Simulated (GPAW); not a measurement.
# W (Fm-3m) in GPAW: reference runs

Aim: a first look at W with PBEsol, on the cell as given and on a disturbed one.

Everything below comes from runs of GPAW 26.7.0. Logs are shortened: lines on timing, memory, paths and dates and some standing lists are left out, and cuts for length are marked. The log counts tension as positive stress, the text compression.

## 1. Starting point

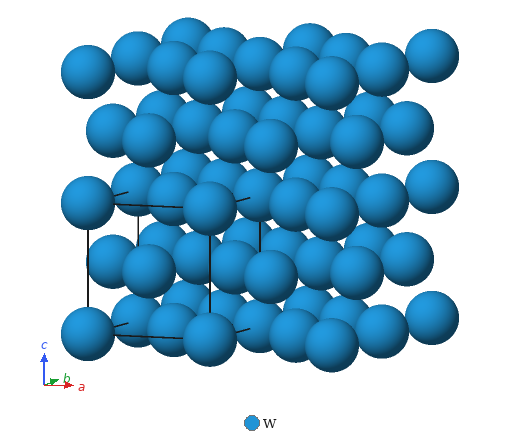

The structure, seen slightly off an axis (tungsten blue).

This isn't the form of W at room conditions, which is bcc.

## 2. Single point, PBEsol

run.py reads:

```python
from ase import Atoms
from ase.dft.bandgap import bandgap
from ase.io import write
from ase.units import Bohr, GPa
from gpaw import GPAW, PW, setup_paths
from gpaw.elf import elf_from_dft_calculation

setup_paths.insert(0, '.')

atoms = Atoms(['W'],
              cell=[[0.0, 2.03, 2.03],
                    [2.03, 0.0, 2.03],
                    [2.03, 2.03, 0.0]],
              scaled_positions=[[0.0, 0.0, 0.0]],
              pbc=True)

calc = GPAW(mode=PW(600),
            xc='PBEsol',
            kpts={'size': (11, 11, 11), 'gamma': True},
            occupations={'name': 'fermi-dirac', 'width': 0.05},
            nbands=16,
            convergence={'density': 1e-05, 'energy': 1e-05},
            maxiter=150,
            txt='gpaw.txt')
atoms.calc = calc
energy = atoms.get_potential_energy()
forces = atoms.get_forces()
stress = atoms.get_stress()
calc.write('gs.gpw')
write('result.traj', atoms)
print(f'Energy: {energy:.6f} eV')
print('Forces (eV/A):')
print(forces.round(4))
print('Stress (GPa):', (stress / GPa).round(3))
print('Fermi level:', round(calc.get_fermi_level(), 4), 'eV')
print(f'Gap: {bandgap(calc)[0]:.4f} eV, direct: {bandgap(calc, direct=True)[0]:.4f} eV')

# fields on the real-space grid
write('density.cube', atoms, data=calc.get_pseudo_density() * Bohr**3)
write('potential.cube', atoms, data=calc.get_electrostatic_potential())
write('elf.cube', atoms, data=elf_from_dft_calculation(calc).data)
```

Potentials or basis: PAW data sets generated in the run's folder for this functional, pw.

Command:

```bash
$ gpaw-setup -f PBEsol W
$ OMP_NUM_THREADS=1 python run.py
```

gpaw.txt:

```text
__  _  _
 | _ |_)|_||  |
 |__||  | ||/\| - 26.7.0

Input parameters:
  mode=PW(ecut=600.0),
  convergence={'density': 1e-05, 'energy': 1e-05},
  kpts=MonkhorstPack(size=(11, 11, 11), gamma=True),
  maxiter=150,
  nbands=16,
  occupations=Occupations(name='fermi-dirac', width=0.05),
  xc=XC(name='PBEsol')

Diagonalizing LCAO Hamiltonian
Converting LCAO to pw mode

       W

Atoms  # Å, Bohr magnetons
|   | symbol |        x |        y |        z |    initial magnetic moments |
|---|--------|----------|----------|----------|-----------------------------|
| 0 |      W | 0.000000 | 0.000000 | 0.000000 | ( 0.0000,  0.0000,  0.0000) |

Unit cell  # Å
| periodic |        x |        y |        z |  lengths |    angles |
|----------|----------|----------|----------|----------|-----------|
|      yes | 0.000000 | 2.030000 | 2.030000 | 2.870854 | 60.000000 |
|      yes | 2.030000 | 0.000000 | 2.030000 | 2.870854 | 60.000000 |
|      yes | 2.030000 | 2.030000 | 0.000000 | 2.870854 | 60.000000 |

Number of symmetries: 48
Symmetry operations  # r_c * U_cc + t_c -> r_c
|    | kind |            matrix            |
|----|------|------------------------------|
|  0 |  σ   |  1, 0, 0,  1, 0,-1,  1,-1, 0 |
|  1 |  C2  |  1, 0, 0,  1,-1, 0,  1, 0,-1 |
|  2 |  E   |  1, 0, 0,  0, 1, 0,  0, 0, 1 |
|  3 |  σ   |  1, 0, 0,  0, 0, 1,  0, 1, 0 |
|  4 |  C4  |  1, 0,-1,  1, 0, 0,  1,-1, 0 |
|  5 |  S6  |  1, 0,-1,  1,-1, 0,  1, 0, 0 |
|  6 |  σ   |  1, 0,-1,  0, 1,-1,  0, 0,-1 |
|  7 |  C3  |  1, 0,-1,  0, 0,-1,  0, 1,-1 |
|  8 |  S6  |  1,-1, 0,  1, 0, 0,  1, 0,-1 |
|  9 |  C4  |  1,-1, 0,  1, 0,-1,  1, 0, 0 |
| 10 |  C3  |  1,-1, 0,  0,-1, 1,  0,-1, 0 |
| 11 |  σ   |  1,-1, 0,  0,-1, 0,  0,-1, 1 |
| 12 |  σ   |  0, 1, 0,  1, 0, 0,  0, 0, 1 |
| 13 |  C4  |  0, 1, 0,  0, 1,-1, -1, 1, 0 |
| 14 |  C3  |  0, 1, 0,  0, 0, 1,  1, 0, 0 |
| 15 |  S6  |  0, 1, 0, -1, 1, 0,  0, 1,-1 |
| 16 |  C2  |  0, 1,-1,  1, 0,-1,  0, 0,-1 |
| 17 |  σ   |  0, 1,-1,  0, 1, 0, -1, 1, 0 |
| 18 |  S4  |  0, 1,-1,  0, 0,-1,  1, 0,-1 |
| 19 |  C4  |  0, 1,-1, -1, 1, 0,  0, 1, 0 |
| 20 |  C3  |  0, 0, 1,  1, 0, 0,  0, 1, 0 |
| 21 |  σ   |  0, 0, 1,  0, 1, 0,  1, 0, 0 |
| 22 |  S6  |  0, 0, 1,  0,-1, 1, -1, 0, 1 |
| 23 |  C4  |  0, 0, 1, -1, 0, 1,  0,-1, 1 |
| 24 |  S4  |  0, 0,-1,  1, 0,-1,  0, 1,-1 |
| 25 |  C3  |  0, 0,-1,  0, 1,-1,  1, 0,-1 |
| 26 |  C2  |  0, 0,-1,  0,-1, 0, -1, 0, 0 |
| 27 |  S6  |  0, 0,-1, -1, 0, 0,  0,-1, 0 |
| 28 |  S4  |  0,-1, 1,  1,-1, 0,  0,-1, 0 |
| 29 |  C4  |  0,-1, 1,  0, 0, 1, -1, 0, 1 |
| 30 |  C2  |  0,-1, 1,  0,-1, 0,  1,-1, 0 |
| 31 |  σ   |  0,-1, 1, -1, 0, 1,  0, 0, 1 |
| 32 |  C3  |  0,-1, 0,  1,-1, 0,  0,-1, 1 |
| 33 |  S6  |  0,-1, 0,  0, 0,-1, -1, 0, 0 |
| 34 |  S4  |  0,-1, 0,  0,-1, 1,  1,-1, 0 |
| 35 |  C2  |  0,-1, 0, -1, 0, 0,  0, 0,-1 |
| 36 |  C2  | -1, 1, 0,  0, 1, 0,  0, 1,-1 |
| 37 |  S6  | -1, 1, 0,  0, 1,-1,  0, 1, 0 |
| 38 |  S4  | -1, 1, 0, -1, 0, 1, -1, 0, 0 |
| 39 |  C3  | -1, 1, 0, -1, 0, 0, -1, 0, 1 |
| 40 |  S6  | -1, 0, 1,  0, 0, 1,  0,-1, 1 |
| 41 |  C2  | -1, 0, 1,  0,-1, 1,  0, 0, 1 |
| 42 |  C3  | -1, 0, 1, -1, 1, 0, -1, 0, 0 |
| 43 |  S4  | -1, 0, 1, -1, 0, 0, -1, 1, 0 |
| 44 |  C2  | -1, 0, 0,  0, 0,-1,  0,-1, 0 |
| 45 |  i   | -1, 0, 0,  0,-1, 0,  0, 0,-1 |
| 46 |  σ   | -1, 0, 0, -1, 1, 0, -1, 0, 1 |
| 47 |  C2  | -1, 0, 0, -1, 0, 1, -1, 1, 0 |

BZ-sampling:
  Number of BZ points: 1331
  Number of IBZ points: 56

  Monkhorst-Pack size: [11, 11, 11]
  Monkhorst-Pack shift: [0, 0, 0]

K-points  # in reciprocal-cell coordinates
|     |                                coordinates |     weight |
|-----|--------------------------------------------|------------|
|   0 | (  0.00000000,   0.00000000,   0.00000000) | 0.00075131 |
|   1 | (  0.09090909,   0.09090909,   0.00000000) | 0.00450789 |
|   2 | (  0.09090909,   0.09090909,   0.09090909) | 0.00601052 |
|   3 | (  0.18181818,   0.09090909,   0.09090909) | 0.00901578 |
|   4 | (  0.18181818,   0.18181818,   0.00000000) | 0.00450789 |
|   5 | (  0.18181818,   0.18181818,   0.09090909) | 0.01803156 |
|   6 | (  0.18181818,   0.18181818,   0.18181818) | 0.00601052 |
|   7 | (  0.27272727,   0.18181818,   0.09090909) | 0.01803156 |
|   8 | (  0.27272727,   0.18181818,   0.18181818) | 0.01803156 |
|   9 | (  0.27272727,   0.27272727,   0.00000000) | 0.00450789 |
| ... |                                            |            |
|  55 | (  0.45454545,   0.45454545,   0.45454545) | 0.00601052 |

Plane wave coefficients: 568
Cutoff: 600.0 eV

Spin-components: 1 (collinear spins)
Bands:           16
Projectors:      6
Spin-degeneracy: 2
Datatype:        complex128

Parallelization:
  kpt:    1
  domain: 1
  band:   1

Density:
  Valence electrons: 14.0
  Components: 1
  Grid points: [18 18 18]
  Charge: 0.0  # |e|

Potential:
  Grid points: [18 18 18]

species:
  W:
    name:    Tungsten
    Z:       74.0
    valence: 14
    core:    60
    charge:  0.0  # [|e|]
    compensation charges:
      type: gauss
      rc: 0.40  # [Å]
      lmax: 2
    cutoffs:
      filter: 2.36  # [Å]
      core: 3.02  # [Å]
    projectors
    | kind |    occ | energy [eV] | rcut [Å] |
    |------|--------|-------------|----------|
    |   5s |  2.000 |     -78.864 |    1.344 |
    |   6s |  2.000 |      -5.730 |    1.344 |
    |   5p |  6.000 |     -43.252 |    1.355 |
    |   6p |  0.000 |      -1.338 |    1.355 |
    |   5d |  4.000 |      -4.526 |    1.228 |
    |    d |        |      22.686 |    1.228 |

    Using partial waves for W as LCAO basis

Reference energy: -438642.771174  # eV

eigensolver:
[... 31 lines left out ...]

SCF iterations
|iter     | |      energy | eigst |  dens |
|---------|-|-------------|-------|-------|
|iter:   1| |  -12.145301 | -0.18 |       |
|iter:   2| |  -12.104062 | -3.27 | -1.22 |
|iter:   3| |  -11.902761 | -2.17 | -1.26 |
|iter:   4| |  -11.903749 | -3.83 | -1.99 |
|iter:   5| |  -11.904387 | -4.78 | -2.37 |
|iter:   6| |  -11.904390 | -7.36 | -3.65 |
|iter:   7| |  -11.904390c| -8.16c| -4.09 |
|iter:   8| |  -11.904390c| -9.14c| -5.43c|

Converged in 8 steps
Energy contributions relative to reference atoms: (reference = -438642.771174)

Energy contributions:
  Kinetic:          -0.689973
  Coulomb:          -1.651804
  Zero:             -0.035562
  External:          0.000000
  Xc:               -9.522699
  Entropy:          -0.008703
  Spinorbit:         0.000000
  ----------------------------
  Free energy:     -11.908742
  Extrapolated:    -11.904390

dipole moment: (-15.169723, -15.169723, -15.169723)  # |e|*Ang

Fermi level: 13.072
Eigenvalues  # (at kpt = [0.000, 0.000, 0.000])
| band index |      eig [eV] | occ [0-2] |
|------------|---------------|-----------|
|          0 |       -60.395 |     2.000 |
|          1 |       -24.307 |     2.000 |
|          2 |       -24.307 |     2.000 |
|          3 |       -24.307 |     2.000 |
|          4 |         4.220 |     2.000 |
|          5 |        12.533 |     2.000 |
[... 8 lines left out ...]
|         14 |        35.326 |     0.000 |
|         15 |        46.322 |     0.000 |

No gap
No difference between direct/indirect transitions

Forces  # eV/Ang
|       x |       y |       z |
|---------|---------|---------|
| 0.00000 | 0.00000 | 0.00000 |  # W    0

Stress tensor  # eV/Ang^3
|        x |        y |        z |
|----------|----------|----------|
| 0.081520 | 0.000000 | 0.000000 |
| 0.000000 | 0.081520 | 0.000000 |
| 0.000000 | 0.000000 | 0.081520 |

# Writing to gs.gpw (mode='')
```

Run time: 13 s. Hardware: 1 thread of Arm Neoverse V2, shared host; peak memory 0.14 GiB.

Results:

| Property | Result |
| --- | --- |
| Free energy | -11.9087 eV |
| Pressure | -13.1 GPa |
| Band gap on the k mesh | none (metal or under the smearing width) |

Levels at points of the mesh, in eV from the Fermi level:
| k point | band 3 | band 4 | band 5 | band 6 | band 7 | band 8 | band 9 | band 10 | band 11 | band 12 |
| --- | --- | --- | --- | --- | --- | --- | --- | --- | --- | --- |
| (0.00, 0.00, 0.00) | -37.38 | -37.38 | -8.85 | -0.54 | -0.54 | -0.54 | 2.48 | 2.48 | 12.99 | 18.16 |

The maps below are laid out on the conventional cell.

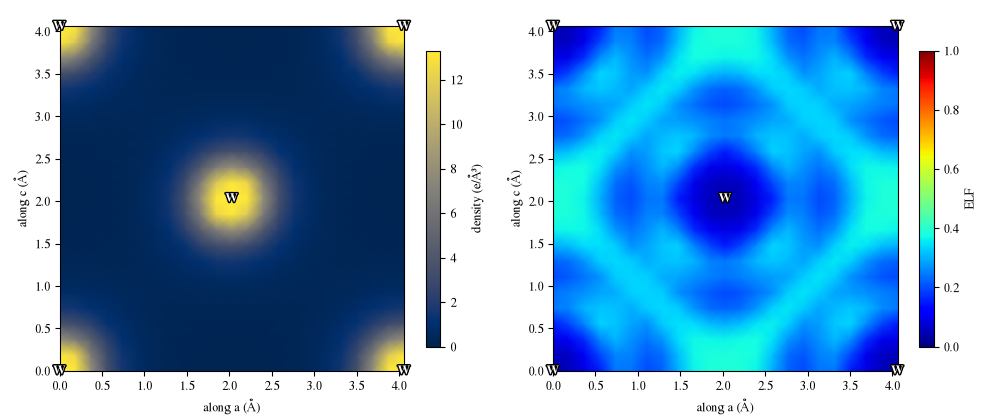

Density (left) and ELF (right) in the ac plane at y = 0.000 (fractional), which holds W. Only atoms in the plane are labelled; the density scale stops at 13.30 e/Å³. Both are smooth pseudo-fields of the valence electrons: close to the nuclei they are not physical.

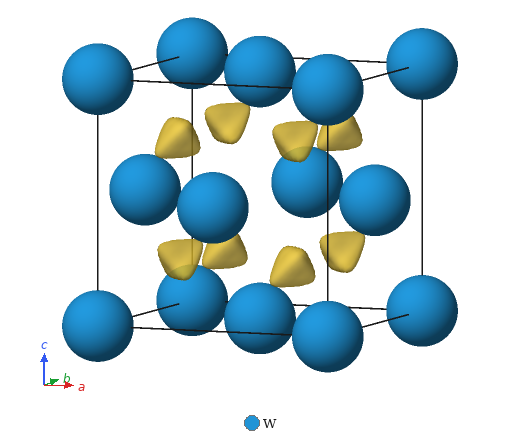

Surface of ELF = 0.49, just under the lower of the main maxima, in one cell; it is cut at the cell's faces.

The highest ELF values outside the cores: 0.55 between the atoms, 1.7 Å from W.

The run has no spin-orbit coupling, so splittings on W are missing.

## 3. Single point, PBEsol (cell strained at random at fixed volume)

run.py reads:

```python
from ase import Atoms
from ase.dft.bandgap import bandgap
from ase.io import write
from ase.units import GPa
from gpaw import GPAW, PW, setup_paths

setup_paths.insert(0, '.')

atoms = Atoms(['W'],
              cell=[[0.011923, 2.008228, 2.031862],
                    [2.02971, 0.011064, 2.032721],
                    [2.054146, 2.033524, -0.013373]],
              scaled_positions=[[-0.006753, -0.00874, 0.0141]],
              pbc=True)

calc = GPAW(mode=PW(600),
            xc='PBEsol',
            kpts={'size': (11, 11, 11), 'gamma': True},
            occupations={'name': 'fermi-dirac', 'width': 0.05},
            nbands=16,
            convergence={'density': 1e-05, 'energy': 1e-05},
            maxiter=150,
            txt='gpaw.txt')
atoms.calc = calc
energy = atoms.get_potential_energy()
forces = atoms.get_forces()
stress = atoms.get_stress()
calc.write('gs.gpw')
write('result.traj', atoms)
print(f'Energy: {energy:.6f} eV')
print('Forces (eV/A):')
print(forces.round(4))
print('Stress (GPa):', (stress / GPa).round(3))
print('Fermi level:', round(calc.get_fermi_level(), 4), 'eV')
print(f'Gap: {bandgap(calc)[0]:.4f} eV, direct: {bandgap(calc, direct=True)[0]:.4f} eV')
```

Potentials or basis: PAW data sets generated in the run's folder for this functional, pw.

Command:

```bash
$ gpaw-setup -f PBEsol W
$ OMP_NUM_THREADS=1 python run.py
```

It took 1.7 min on 1 thread of Arm Neoverse V2, shared host; peak memory 0.28 GiB.

Results (log left out):

```yaml
Free_energy: -11.9128 eV
Pressure: -13.0 GPa
Band_gap_on_the_k_mesh: none (metal or under the smearing width)
```

Stress tensor (GPa, compression positive):
```
-12.39   2.39  -0.72
  2.39 -14.74  -1.01
 -0.72  -1.01 -11.87
```

Levels at points of the mesh, in eV from the Fermi level:
```tsv
k point	band 4	band 5	band 6	band 7	band 8	band 9	band 10	band 11
(0.00, 0.00, 0.00)	-37.36	-8.86	-0.74	-0.57	-0.35	2.37	2.58	12.98
```

Spin-orbit coupling is left out, which matters for the levels of W.
